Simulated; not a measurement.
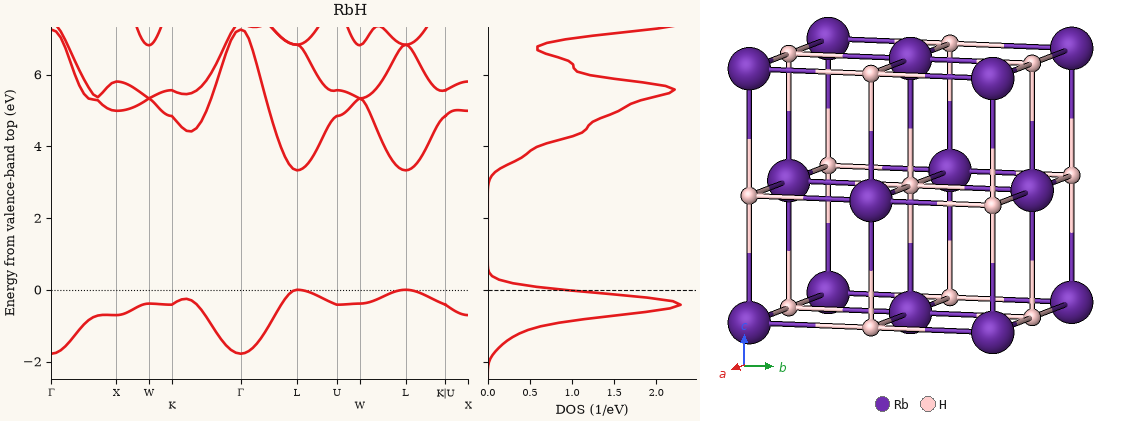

Band structure and density of states of rocksalt RbH, space group Fm-3m, 2 atoms in the primitive cell (cubic a = 6.037 Å), beside the structure. Level of theory: r2SCAN, built-in PAW, no spin polarisation, no spin-orbit coupling, 8×8×8 k mesh, 500 eV cutoff. Energies are counted from the top of the valence band. The DOS curve is built from the levels of the k mesh with Gaussians 0.55 eV wide, which also blur the band edges; ripples of that width can come from the mesh.

The bands leave a gap. The gap along this path is 3.33 eV and direct: both edges lie at L. The top valence level at L is a single band, not degenerate (spin aside). The top valence band spans 1.8 eV and the lowest conduction band 3.9 eV. The direct gaps are 5.72 eV at W, 5.26 eV at U and 5.26 eV at K.

The PAW data sets were made with another functional. LDA, GGA and most meta-GGA functionals understate gaps.

Time and hardware: the r2SCAN band structure behind this (2 atoms in its input) took 4.9 s on 2 threads of Arm Neoverse V2, with a peak memory of 0.42 GiB. The host was shared with other jobs. The program was a development build.
